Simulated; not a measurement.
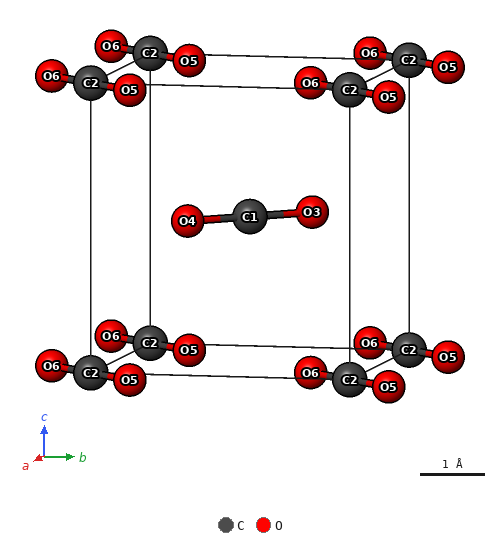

The structure (ball-and-stick view of the cell of the calculation, seen slightly off an axis; atoms are numbered from 1 in the order of the input). An atom can appear more than once, as a periodic image. Near neighbours in the periodic cell (some may lie outside the picture): C has 2 O at 1.16 Å; O has 1 C at 1.16 Å.

## What a change does: band-structure calculation on CO2

System: CO2 (P4₂/mnm, 6 atoms in the cell).
Method of the first run: DFT, r2SCAN, plane waves, PAW, no spin polarisation.

The structure derives from a Materials Project entry. The geometry comes from this level: r2scan-rvv10. Text and figures count atoms from 1; the logs count them from 0 in places.

## Input file, the first run
```yaml
crystal:
  lattice:
    - [4.1925577276, 0.0, 0.0]
    - [0.0, 4.1925577276, 0.0]
    - [0.0, 0.0, 4.6051146708]
  atoms:
    - { symbol: C, position: [0.5, 0.5, 0.5] }
    - { symbol: C, position: [0.0, 0.0, 0.0] }
    - { symbol: O, position: [0.3042678626, 0.6957321374, 0.5] }
    - { symbol: O, position: [0.6957321374, 0.3042678626, 0.5] }
    - { symbol: O, position: [0.1957321374, 0.1957321374, 0.0] }
    - { symbol: O, position: [0.8042678626, 0.8042678626, 0.0] }
kpoints:
  mp_grid: { grid: [6, 6, 6] }
  band_path:
    path:
      - [0.0, 0.0, 0.0]
      - [0.0, 0.5, 0.0]
      - [0.5, 0.5, 0.0]
      - [0.0, 0.0, 0.5]
      - [0.0, 0.5, 0.5]
      - [0.5, 0.5, 0.5]
    npoints: 1
hamiltonian:
  xc: r2scan
scf:
  occupations: { method: fixed }
  n_extra_bands: 5
output:
  forces: true
  stress: true
  eigenvalues: true
```

Command:
```bash
dft run input.yaml --threads 2 --pin off --max-ram 3686MiB --backend cpu --events-out ev --progress --plain --runs-dir out
```

Hardware: 2 threads of Arm Neoverse V1, 24 GiB of memory available, shared host.

## Output, shortened to warnings, some set-up lines, iterations and results (the first run)
```
Basis set: ecut = 500 eV, 2081 PW (Γ), exchange–correlation on 128×128×144 points (64 copies of the dense FFT grid, shifted against one another)
Symmetry: 16 space group operations
k-points: 40 of 216
Initial density: superposition of atomic densities (neutral atoms: chi_scale 0, normalization atom), corrected by the library's trained network
[...]
SCF iter   1: F=—  HF=-2775.356892 eV  |F-HF|=—  |Δ(HF+E_count)|=         —  Δρ=8.69e-3  dr2=4.21e-2  dr2_τ=1.02e0  ethr=1.77e-3  ⟨swp⟩=5.4  Hψ=3950  notcnv=0  defer=50
SCF iter   2: F=—  HF=-2775.394826 eV  |F-HF|=—  |Δ(HF+E_count)|=   3.79e-2  Δρ=4.58e-3  dr2=5.96e-3  dr2_τ=1.80e-3  ethr=1.31e-4  ⟨swp⟩=2.0  Hψ=1827  notcnv=0  defer=111
SCF iter   3: F=—  HF=-2775.391381 eV  |F-HF|=—  |Δ(HF+E_count)|=   3.44e-3  Δρ=1.33e-3  dr2=9.26e-4  dr2_τ=2.06e-4  ethr=1.86e-5  ⟨swp⟩=2.5  Hψ=1418  notcnv=0  defer=118
SCF iter   4: F=—  HF=-2775.391079 eV  |F-HF|=—  |Δ(HF+E_count)|=   3.02e-4  Δρ=3.27e-4  dr2=5.55e-5  dr2_τ=5.97e-6  ethr=2.89e-6  ⟨swp⟩=2.0  Hψ=1456  notcnv=0  defer=119
SCF iter   5: F=—  HF=-2775.391097 eV  |F-HF|=—  |Δ(HF+E_count)|=   1.80e-5  Δρ=9.89e-5  dr2=5.81e-6  dr2_τ=1.11e-6  ethr=1.73e-7  ⟨swp⟩=2.5  Hψ=1562  notcnv=0  defer=41
SCF iter   6: F=—  HF=-2775.391098 eV  |F-HF|=—  |Δ(HF+E_count)|=   7.70e-7  Δρ=2.55e-5  dr2=4.12e-7  dr2_τ=2.37e-8  ethr=1.82e-8  ⟨swp⟩=2.9  Hψ=1476  notcnv=0  defer=41
SCF iter   7: F=-2775.391099 eV  HF=-2775.391099 eV  |F-HF|=3.39e-9  |Δ(HF+E_count)|=   4.37e-7  Δρ=5.55e-6  dr2=1.44e-8  dr2_τ=2.48e-9  ethr=3.13e-10  ⟨swp⟩=10.3  Hψ=4395  …
SCF 1 converged in 7 iterations: F = -2775.391099 eV  dr2 = 1.44e-8
NSCF: frozen V_eff on 6 k-points
SCF converged after 7 iterations
Free energy (F): -2775.391099 eV
Harris-Foulkes:  -2775.391099 eV  (|F-HF|=3.39e-9)
Internal energy: -2775.391099 eV  (E = F + TS)
E sigma→0 (E₀):  -2775.391099 eV
Fermi energy:    -1.724101 eV
--- Per-component energies (eV) ---
  E_band       = -305.162781
  E_kinetic    = 874.654270
  E_local      = -2289.691927  (includes V_loc(G=0)·N_el)
  E_nonlocal   = 247.386394
  E_hartree    = 766.246550
  E_xc         = -378.992039
  E_vxc        = -544.747336  (∫ρ·V_xc dr)
  E_paw        = -842.727572  (= ΣΔE_a)
  E_vpaw       = -162.758404  (= ΣTr[D̂ρ^β])
  E_aug_tail   = 0.003980  (compensation charges beyond the density's cutoff)
  E_vtau       = 37.499957  (kinetic-family band-sum trace: ∫τ·v_τ [+ j·A + Jᵃ·Aᵃ] dr)
  E_ewald      = -1152.093444
  E_core_change = -0.177311  (= ΣΔE_core)
  E_smearing   = -0.000000  (= −TS)
  E_closure    = 0.000000  (closes the sum)
  Σ components = -2775.391099   (vs F -2775.391099, Δ=0.00e0)
--- Forces (eV/Å), atoms counted from 1 ---
  atom   1  C      0.00000000     0.00000000     0.00000000
  atom   2  C      0.00000000    -0.00000000     0.00000000
  atom   3  O      0.05794702    -0.05794702     0.00000000
  atom   4  O     -0.05794702     0.05794702     0.00000000
  atom   5  O     -0.05794702    -0.05794702     0.00000000
  atom   6  O      0.05794702     0.05794702     0.00000000
  max |Σ_I F_I| component: 1.39e-17 eV/Å
--- Stress (GPa, compression-positive) ---
        0.441823       0.000000       0.000000
        0.000000       0.441823       0.000000
        0.000000       0.000000       0.808412
  P = ⅓ Tr σ = 0.5640 GPa (5.640 kbar)
```

The second run used a changed input.

## The two runs side by side

| quantity | the first run | the second run |
| --- | --- | --- |
| outcome | converged | converged |
| free energy per atom (eV) | −462.5652 | −461.6090 |
| gap on the mesh (eV) | 7.28 | 6.69 |
| pressure (GPa) | 0.56 | 4.89 |
| largest force (eV/Å) | 0.082 | 0.769 |
| SCF iterations | 7 | 6 |
| irreducible k-points | 40 | 40 |
| plane waves at Γ | 2081 | 1571 |
| wall time (shared host) | 6.5 s | 2.2 s |

Which change of the input explains these differences?

The change (lines with − go, lines with + come):
```diff
-  xc: r2scan
+  xc: pbe
```

The total energies belong to different methods, so their difference says nothing on which is more stable or more accurate. The gap on the mesh goes from 7.28 to 6.69 eV. The pressure goes from 0.56 to 4.89 GPa. The largest force goes from 0.082 to 0.769 eV/Å. The functional changes from r2SCAN to PBE. The SCF takes 6 iterations against 7. The default cutoff goes from 500 to 420 eV with the change. The plane waves at Γ go from 2081 to 1571. On the same kind of shared host the second run took about 0.34 times as long.

## Output, shortened to warnings, some set-up lines, iterations and results (the second run)
```
Basis set: ecut = 420 eV, 1571 PW (Γ), exchange–correlation on 60×60×64 points (8 copies of the dense FFT grid, shifted against one another)
Symmetry: 16 space group operations
k-points: 40 of 216
Initial density: superposition of atomic densities (neutral atoms: chi_scale 0, normalization atom), corrected by the library's trained network
[...]
SCF iter   1: F=—  HF=-2769.653277 eV  |F-HF|=—  |Δ(HF+E_count)|=         —  Δρ=6.20e-3  dr2=1.80e-2  ethr=1.77e-3  ⟨swp⟩=4.2  Hψ=3494  notcnv=0  defer=44
SCF iter   2: F=—  HF=-2769.652951 eV  |F-HF|=—  |Δ(HF+E_count)|=   3.26e-4  Δρ=2.24e-3  dr2=1.41e-3  ethr=5.61e-5  ⟨swp⟩=2.0  Hψ=1801  notcnv=0  defer=119
SCF iter   3: F=—  HF=-2769.653706 eV  |F-HF|=—  |Δ(HF+E_count)|=   7.55e-4  Δρ=1.10e-3  dr2=2.91e-4  ethr=4.40e-6  ⟨swp⟩=2.1  Hψ=1372  notcnv=0  defer=119
SCF iter   4: F=—  HF=-2769.654287 eV  |F-HF|=—  |Δ(HF+E_count)|=   5.81e-4  Δρ=2.33e-4  dr2=2.23e-5  ethr=9.11e-7  ⟨swp⟩=2.3  Hψ=1402  notcnv=0  defer=119
SCF iter   5: F=—  HF=-2769.654202 eV  |F-HF|=—  |Δ(HF+E_count)|=   8.47e-5  Δρ=3.05e-5  dr2=7.04e-7  ethr=6.95e-8  ⟨swp⟩=2.1  Hψ=1360  notcnv=0  defer=41
SCF iter   6: F=-2769.654203 eV  HF=-2769.654203 eV  |F-HF|=3.84e-8  |Δ(HF+E_count)|=   6.93e-7  Δρ=8.43e-6  dr2=3.80e-8  ethr=3.13e-10  ⟨swp⟩=10.3  Hψ=4315  notcnv=0
SCF 1 converged in 6 iterations: F = -2769.654203 eV  dr2 = 3.80e-8
NSCF: frozen V_eff on 6 k-points
SCF converged after 6 iterations
Free energy (F): -2769.654203 eV
Harris-Foulkes:  -2769.654203 eV  (|F-HF|=3.84e-8)
Internal energy: -2769.654203 eV  (E = F + TS)
E sigma→0 (E₀):  -2769.654203 eV
Fermi energy:    -1.251491 eV
--- Per-component energies (eV) ---
  E_band       = -278.283506
  E_kinetic    = 873.499797
  E_local      = -2292.363354  (includes V_loc(G=0)·N_el)
  E_nonlocal   = 250.764981
  E_hartree    = 766.482671
  E_xc         = -383.594176
  E_vxc        = -484.851039  (∫ρ·V_xc dr)
  E_paw        = -832.360532  (= ΣΔE_a)
  E_vpaw       = -158.305115  (= ΣTr[D̂ρ^β])
  E_aug_tail   = 0.009855  (compensation charges beyond the density's cutoff)
  E_ewald      = -1152.093444
  E_smearing   = -0.000000  (= −TS)
  E_closure    = 0.000000  (closes the sum)
  Σ components = -2769.654203   (vs F -2769.654203, Δ=0.00e0)
--- Forces (eV/Å), atoms counted from 1 ---
  atom   1  C      0.00000000     0.00000000     0.00000000
  atom   2  C      0.00000000    -0.00000000     0.00000000
  atom   3  O     -0.54347934     0.54347934     0.00000000
  atom   4  O      0.54347934    -0.54347934     0.00000000
  atom   5  O      0.54347934     0.54347934     0.00000000
  atom   6  O     -0.54347934    -0.54347934     0.00000000
  max |Σ_I F_I| component: 1.11e-16 eV/Å
--- Stress (GPa, compression-positive) ---
        6.061656       0.000000       0.000000
        0.000000       6.061656       0.000000
        0.000000       0.000000       2.560407
  P = ⅓ Tr σ = 4.8946 GPa (48.946 kbar)
```
